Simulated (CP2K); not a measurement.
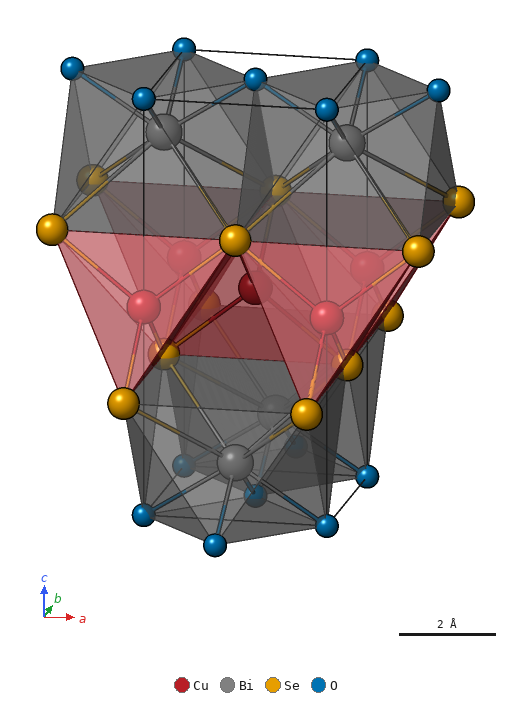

*The structure as given in the input (polyhedral view of the cell of the calculation, seen slightly off an axis; polyhedra are completed across the faces of the cell).*

# Run report: CuBiSeO, geometry relaxation (part 1 of 4)

System: CuBiSeO (8 atoms in the cell).
Method: DFT, PBE, Gaussian and plane waves, basis SZV-MOLOPT-SR-GTH, GTH potentials (CP2K 2026.2).

The structure derives from a Materials Project entry. The geometry comes from this level: r2SCAN.

What the program printed
```
CP2K| version string:                                       CP2K version 2026.2
 CP2K|            td4 dftd4_v4_2 s_dftd3 mctc-lib tblite sirius libvori libbqb l
 CP2K|            libvdwxc hdf5 trexio greenx
 CP2K| Input file name                                                   run.inp

 GLOBAL| Force Environment number                                              1
 GLOBAL| Cholesky decomposition library                                ScaLAPACK
 GLOBAL| Direct generalized diagonalization requested                          F
 GLOBAL| Matrix multiplication library                                 ScaLAPACK

 GENERATE|  Preliminary Number of Bonds generated:                             0
 GENERATE|  Achieved consistency in connectivity generation.

 *******************************************************************************
 *******************************************************************************
 **                                                                           **
 **     #####                         ##              ##                      **
 **    ##   ##            ##          ##              ##                      **
 **   ##     ##                       ##            ######                    **
 **   ##     ##  ##   ##  ##   #####  ##  ##   ####   ##    #####    #####    **
 **   ##     ##  ##   ##  ##  ##      ## ##   ##      ##   ##   ##  ##   ##   **
 **   ##  ## ##  ##   ##  ##  ##      ####     ###    ##   ######   ######    **
 **    ##  ###   ##   ##  ##  ##      ## ##      ##   ##   ##       ##        **
 **     #######   #####   ##   #####  ##  ##  ####    ##    #####   ##        **
 **           ##                                                    ##        **
 **                                                                           **
 **                                                ... make the atoms dance   **
 **                                                                           **
 **                      J. Chem. Phys. 152, 194103 (2020)                    **
 **                                                                           **
 *******************************************************************************

 TOTAL NUMBERS AND MAXIMUM NUMBERS

  Total number of            - Atomic kinds:                                   4
                             - Atoms:                                          8
                             - Shell sets:                                     8
                             - Shells:                                        18
                             - Primitive Cartesian functions:                 40
                             - Cartesian basis functions:                     44
                             - Spherical basis functions:                     42

  Maximum angular momentum of- Orbital basis functions:                        2
                             - Local part of the GTH pseudopotential:          2
                             - Non-local part of the GTH pseudopotential:      4

 SCF PARAMETERS         Density guess:                                    ATOMIC
                        --------------------------------------------------------
                        max_scf:                                              80
                        max_scf_history:                                       0
                        max_diis:                                              4
                        --------------------------------------------------------
                        eps_scf:                                        1.00E-06
                        eps_scf_history:                                0.00E+00
                        eps_diis:                                       1.00E-01
                        eps_eigval:                                     1.00E-05
                        --------------------------------------------------------
                        level_shift [a.u.]:                             0.000000
                        added MOs                                        14    0
                        --------------------------------------------------------
                        Mixing method:                            BROYDEN_MIXING
                                                charge density mixing in g-space
                        --------------------------------------------------------
                        Smear method:                                FERMI_DIRAC
                        Electronic temperature [K]:                        232.0
                        Electronic temperature [a.u.]:                  7.35E-04
                        Accuracy threshold:                             1.00E-10
                        --------------------------------------------------------
                        No outer SCF

 CELL_OPT| Pressure tolerance [bar]:                                       300.0
 CELL_OPT| Keep volume of cell:                                               NO
 CELL_OPT| Keep angles between the cell vectors:                              NO
 CELL_OPT| Keep cell symmetry:                                                NO
 CELL_OPT| Constraint:                                                      NONE

 BFGS| Use rational function optimization for step estimation:                NO
 BFGS| Use model Hessian for initial guess:                                   NO
 BFGS| Restart Hessian:                                                       NO
 BFGS| Trust radius:                                                       0.472

 -------------------------------------------------------------------------------
 ----                   SPACE GROUP SYMMETRY INFORMATION                    ----
 -------------------------------------------------------------------------------
 SPGR| SPACE GROUP NUMBER:                                                   129
 SPGR| INTERNATIONAL SYMBOL:                                              P4/nmm
 SPGR| POINT GROUP SYMBOL:                                                 4/mmm
 SPGR| SCHOENFLIES SYMBOL:                                                 D4h^7
 SPGR| NUMBER OF SYMMETRY OPERATIONS:                                         16
 SPGR| NUMBER OF UNIQUE ROTATIONS:                                            16
 SPGR| NUMBER OF REDUCED SYMMETRY OPERATIONS:                                 16
 SPGR| NUMBER OF PARTICLES AND SYMMETRIZED PARTICLES:                  8       8
 SPGR| NUMBER OF ATOMS AND SYMMETRIZED ATOMS:                          8       8
 SPGR| NUMBER OF SHELLS AND SYMMETRIZED SHELLS:                        0       0

 *******************************************************************************
 ***                     STARTING   CELL   OPTIMIZATION                      ***
 ***                                   BFGS                                  ***
 *******************************************************************************

 CELL| Volume [angstrom^3]:                                           138.516781
 CELL| Vector a [angstrom]:       3.916     0.000     0.000   |a| =     3.916442
 CELL| Vector b [angstrom]:       0.000     3.916     0.000   |b| =     3.916442
 CELL| Vector c [angstrom]:       0.000     0.000     9.031   |c| =     9.030652
 CELL| Angle (b,c), alpha [degree]:                                    90.000000
 CELL| Angle (a,c), beta  [degree]:                                    90.000000
 CELL| Angle (a,b), gamma [degree]:                                    90.000000
 CELL| Numerically orthorhombic:                                             YES
 CELL| Periodicity                                                           XYZ

 Extrapolation method: initial_guess

 Number of electrons:                                                         56
 Number of occupied orbitals:                                                 28
 Number of molecular orbitals:                                                42

 Number of orbital functions:                                                 42
 Number of independent orbital functions:                                     42

 SCF WAVEFUNCTION OPTIMIZATION

  ------------------------------------------------------------------------------
     1 NoMix/Diag. 0.30E+00    0.7     0.75440582      -158.1778321567 -1.58E+02
     2 Broy./Diag. 0.30E+00    1.0     0.32684439      -155.3640423754  2.81E+00
     3 Broy./Diag. 0.30E+00    0.9     0.06967306      -157.6828080763 -2.32E+00
     4 Broy./Diag. 0.30E+00    0.6     0.08797157      -158.1087775875 -4.26E-01
     5 Broy./Diag. 0.30E+00    0.6     0.06465692      -158.2798008725 -1.71E-01
     6 Broy./Diag. 0.30E+00    0.6     0.05128777      -158.1840333101  9.58E-02
     7 Broy./Diag. 0.30E+00    0.8     0.02536233      -158.0144274947  1.70E-01
     8 Broy./Diag. 0.30E+00    0.8     0.01813147      -158.1230098523 -1.09E-01
     9 Broy./Diag. 0.30E+00    0.8     0.00192213      -158.0661716339  5.68E-02
    10 Broy./Diag. 0.30E+00    0.8     0.00042029      -158.0637943735  2.38E-03
    11 Broy./Diag. 0.30E+00    0.9     0.00015428      -158.0648293235 -1.03E-03
    12 Broy./Diag. 0.30E+00    0.9     0.00007174      -158.0662347104 -1.41E-03
    13 Broy./Diag. 0.30E+00    0.8     0.00002948      -158.0664778067 -2.43E-04
    14 Broy./Diag. 0.30E+00    0.8     0.00000949      -158.0663689583  1.09E-04
    15 Broy./Diag. 0.30E+00    0.6     0.00000346      -158.0664474604 -7.85E-05
    16 Broy./Diag. 0.30E+00    0.5     0.00000017      -158.0664569460 -9.49E-06

  *** SCF run converged in    16 steps ***

  Electronic density on regular grids:        -55.9999999863        0.0000000137
  Core density on regular grids:               55.9999999911       -0.0000000089
  Total charge density on r-space grids:        0.0000000047
  Total charge density g-space grids:           0.0000000047

  Overlap energy of the core charge distribution:               0.00000001535418
  Self energy of the core charge distribution:               -274.99672681942400
  Core Hamiltonian energy:                                     83.22654084549940
  Hartree energy:                                              63.61002577095582
  Exchange-correlation energy:                                -29.90611510151183
  Electronic entropic energy:                                  -0.00018165684391
  Fermi energy:                                                 0.27112418917283

  Total energy:                                              -158.06645694600311
  Total energy (extrapolated to T->0):                       -158.06636611758117

 ENERGY| Total FORCE_EVAL ( QS ) energy [hartree]           -158.066465056128408

 FORCES| Atomic forces [hartree/bohr]
 FORCES|   Atom     x               y               z               |f|
 FORCES|      1 -1.87355171E-08 -1.77378011E-08 -2.88936510E-08   3.87361879E-08
 FORCES|      2 -1.75777976E-08 -1.81694983E-08 -6.44096676E-09   2.60882289E-08
 FORCES|      3  6.87551839E-11  4.63076237E-11 -3.30856757E-02   3.30856757E-02
 FORCES|      4 -3.14240031E-12  2.60106135E-11  3.30856767E-02   3.30856767E-02
 FORCES|      5  1.39468560E-10  7.72915319E-11  1.63654582E-02   1.63654582E-02
 FORCES|      6  6.06315242E-12  2.24496753E-11 -1.63654596E-02   1.63654596E-02
 FORCES|      7 -6.31948120E-10 -5.00029615E-10 -6.06553053E-09   6.11882739E-09
 FORCES|      8  8.17494921E-10 -1.03623357E-09  6.92508608E-09   7.04974433E-09
 FORCES| Sum    -3.59166234E-08 -3.72715031E-08 -3.48350127E-08
 FORCES| Total atomic force                                       6.23910802E-08

 STRESS| Analytical stress tensor [bar]
 STRESS|                        x                   y                   z
 STRESS|      x        1.48760962189E+05   4.89227893265E-03   4.95792914239E-03
 STRESS|      y        4.89227893265E-03   1.48760906114E+05   4.36289625061E-03
 STRESS|      z        4.95792914239E-03   4.36289625061E-03   1.42951557020E+05
 STRESS| 1/3 Trace                                             1.46824475108E+05
 STRESS| Determinant                                           3.16349158652E+15

 STRESS| Eigenvectors and eigenvalues of the analytical stress tensor [bar]
 STRESS|                        1                   2                   3
 STRESS| Eigenvalues   1.42951557020E+05   1.48760905691E+05   1.48760962612E+05
 STRESS|      x          -0.000000853431     -0.086269400312      0.996271845717
 STRESS|      y          -0.000000751012      0.996271845718      0.086269400311
 STRESS|      z           0.999999999999      0.000000674587      0.000000915038

 SPGR STRESS| Symmetrized stress tensor [GPa]
 SPGR STRESS|                        x                   y                   z
 SPGR STRESS|      x        1.48760934152E+01   0.00000000000E+00   0.00000000000E+00
 SPGR STRESS|      y        0.00000000000E+00   1.48760934152E+01   0.00000000000E+00
 SPGR STRESS|      z        0.00000000000E+00   0.00000000000E+00   1.42951557020E+01
 SPGR STRESS| 1/3 Trace                                             1.46824475108E+01
 SPGR STRESS| Determinant                                           3.16349158652E+03

 SPGR STRESS| Eigenvectors and eigenvalues of the symmetrized stress tensor [GPa]
 SPGR STRESS|                        1                   2                   3
 SPGR STRESS| Eigenvalues   1.42951557020E+01   1.48760934152E+01   1.48760934152E+01
 SPGR STRESS|      x           0.000000000000      0.000000000000      1.000000000000
 SPGR STRESS|      y           0.000000000000      1.000000000000      0.000000000000
 SPGR STRESS|      z           1.000000000000      0.000000000000      0.000000000000

 OPT| **************************************************************************
 OPT| Step number                                                              0
 OPT| Optimization method                                                   BFGS
 OPT| Total energy [hartree]                                     -158.0664650561
 OPT| Internal pressure [bar]                                  146824.4751075742
 OPT| Used time [s]                                                       13.544
 OPT| **************************************************************************
 OPT| Estimated peak process memory [MiB]                                    372

 --------------------------
 OPTIMIZATION STEP:      1
 --------------------------

 CELL| Volume [angstrom^3]:                                           141.137320
 CELL| Vector a [angstrom]:       3.950     0.000     0.000   |a| =     3.950236
 CELL| Vector b [angstrom]:       0.000     3.950     0.000   |b| =     3.950236
 CELL| Vector c [angstrom]:       0.000     0.000     9.045   |c| =     9.044735
 CELL| Angle (b,c), alpha [degree]:                                    90.000000
 CELL| Angle (a,c), beta  [degree]:                                    90.000000
 CELL| Angle (a,b), gamma [degree]:                                    90.000000
 CELL| Numerically orthorhombic:                                             YES
 CELL| Periodicity                                                           XYZ

 Extrapolation method: initial_guess

 Number of electrons:                                                         56
 Number of occupied orbitals:                                                 28
 Number of molecular orbitals:                                                42

 Number of orbital functions:                                                 42
 Number of independent orbital functions:                                     42

 SCF WAVEFUNCTION OPTIMIZATION

  ------------------------------------------------------------------------------
     1 Broy./Diag. 0.30E+00    0.5     0.75614499      -158.1254056642 -1.58E+02
     2 Broy./Diag. 0.30E+00    0.7     0.34282199      -155.4102361788  2.72E+00
     3 Broy./Diag. 0.30E+00    0.7     0.06464109      -157.7577537724 -2.35E+00
     4 Broy./Diag. 0.30E+00    0.8     0.09116931      -158.1214519102 -3.64E-01
     5 Broy./Diag. 0.30E+00    0.8     0.06486010      -158.3076656021 -1.86E-01
     6 Broy./Diag. 0.30E+00    0.8     0.05233045      -158.1889047926  1.19E-01
     7 Broy./Diag. 0.30E+00    0.5     0.02546025      -158.0053020336  1.84E-01
     8 Broy./Diag. 0.30E+00    0.5     0.01252247      -158.1291667390 -1.24E-01
     9 Broy./Diag. 0.30E+00    0.5     0.00164827      -158.0826169557  4.65E-02
    10 Broy./Diag. 0.30E+00    0.5     0.00058037      -158.0752740394  7.34E-03
    11 Broy./Diag. 0.30E+00    0.6     0.00033168      -158.0735933247  1.68E-03
    12 Broy./Diag. 0.30E+00    0.6     0.00007205      -158.0760156221 -2.42E-03
    13 Broy./Diag. 0.30E+00    0.5     0.00003295      -158.0764444605 -4.29E-04
    14 Broy./Diag. 0.30E+00    0.5     0.00000580      -158.0765762872 -1.32E-04
    15 Broy./Diag. 0.30E+00    0.5     0.00000689      -158.0766577869 -8.15E-05
    16 Broy./Diag. 0.30E+00    0.5     0.00000378      -158.0766331124  2.47E-05
    17 Broy./Diag. 0.30E+00    0.6     0.00000080      -158.0766209217  1.22E-05

  *** SCF run converged in    17 steps ***
```

Run time: the PBE relaxation behind this (8 atoms in its input) took 5.2 min of wall time on 2 threads of Intel Xeon Platinum 8488C (Sapphire Rapids). Command: `cp2k.psmp -i run.inp`. The host was shared, so the time is rough.
